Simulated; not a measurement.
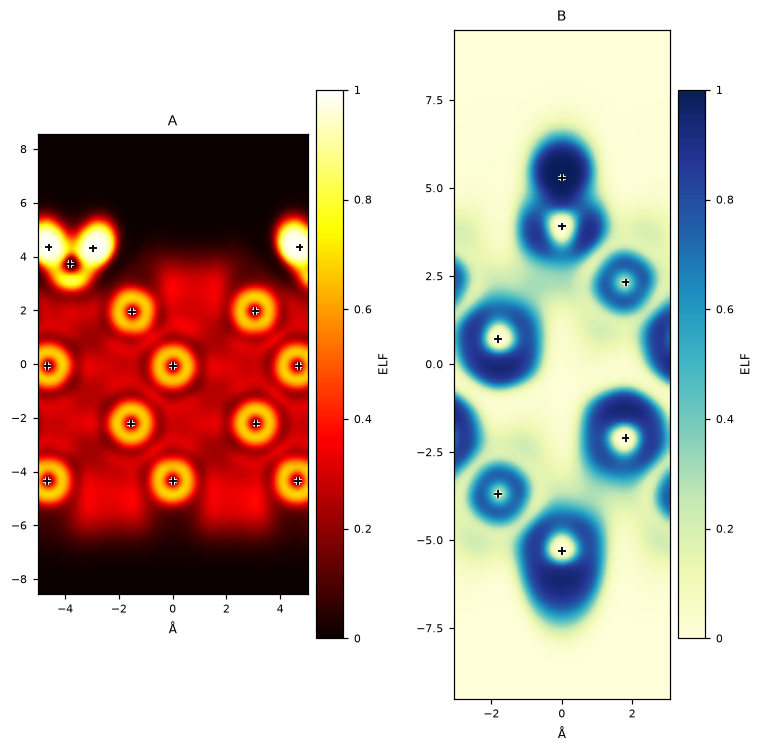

The ELF of 2 systems, each on a plane through atoms (crosses mark nuclei in the plane).

The calculation used an electronic-structure code, DFT PBE+D3(BJ), scalar-relativistic, plane waves, PAW.

System 1: H2Ru16N (slab), the (110) plane of the calculation cell, a cut from vacuum to vacuum. Relaxed with some atoms or directions held in place (force components of up to 0.9 eV/Å remain); the program warned that a starting moment wasn't kept; spin-polarised, but the moments vanished.

System 2: Mo2HS4 (slab), the (110) plane of the calculation cell, a cut from vacuum to vacuum. Computed without spin polarisation.

Question: Which map belongs to which system?

Answer: Panel A is system 1, H2Ru16N: the plane holds Ru, N and H. N–H (1.02 Å): the ELF climbs to about 1 towards the hydrogen, as it does in any bond to H; a covalent bond by its length. Panel B is system 2, Mo2HS4: the plane holds S, Mo and H. S–H (1.39 Å): the ELF climbs to about 1 towards the hydrogen; an ordinary covalent bond to hydrogen.

Time and hardware: of two timed runs behind this (PBE+D3(BJ) relaxation; inputs of 7 to 19 atoms), the shorter needed 20 s of wall time and the longer 6 min, on 2 to 8 threads of Arm Neoverse V2. The hosts were shared, and the program was a development build.
